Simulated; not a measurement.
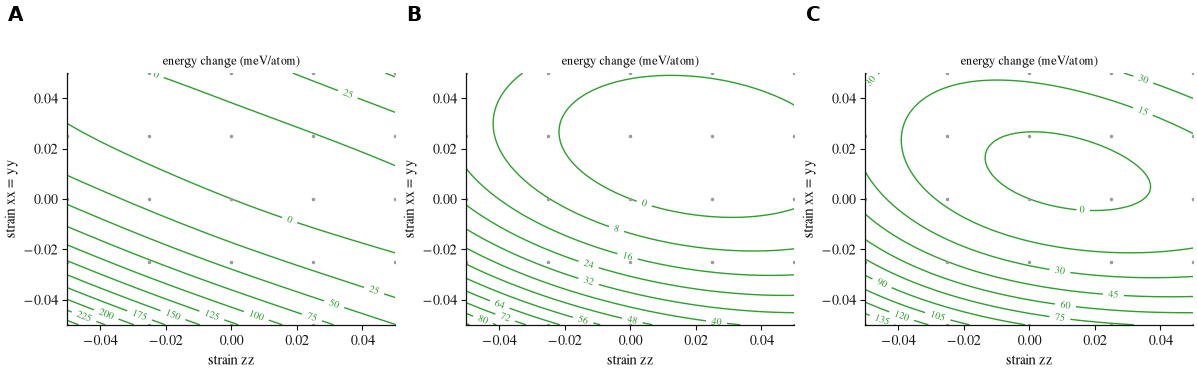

Each panel shows the map of the energy change over strain zz and strain xx = yy for one of these solids: CsCl, Pm-3m (No. 221), 35.0 Å³/atom; MgSe, Fm-3m (No. 225), 20.2 Å³/atom; ZnAu, Pm-3m (No. 221), 15.6 Å³/atom.

Computed with an electronic-structure code: biaxial strain in the xy plane and strain along z of a crystal, fractional coordinates fixed, by plane-wave density functional theory with PAW datasets, free energies less that of the undisturbed cell, pressure positive in compression. Level: PBE, no spin polarisation.

Question: Which panel belongs to which solid?

Answer: A is ZnAu (energy change from −7 meV/atom to 261 meV/atom); B is CsCl (energy change from −6.03 meV/atom to 88.98 meV/atom); C is MgSe (energy change from −2 meV/atom to 151 meV/atom).

For CsCl, limits of the calculation: reference crystal is not relaxed.

For MgSe, limits of the calculation: reference crystal is not relaxed.

For ZnAu, limits of the calculation: reference crystal is not relaxed.

Cost: 75 of the runs behind this (PBE single point; inputs of 2 atoms) needed 1.2 to 16 s of wall time each (median 2.5 s), on one thread of Arm Neoverse V1 or Arm Neoverse V2. The hosts were shared, so the times are rough. The program was a development build.
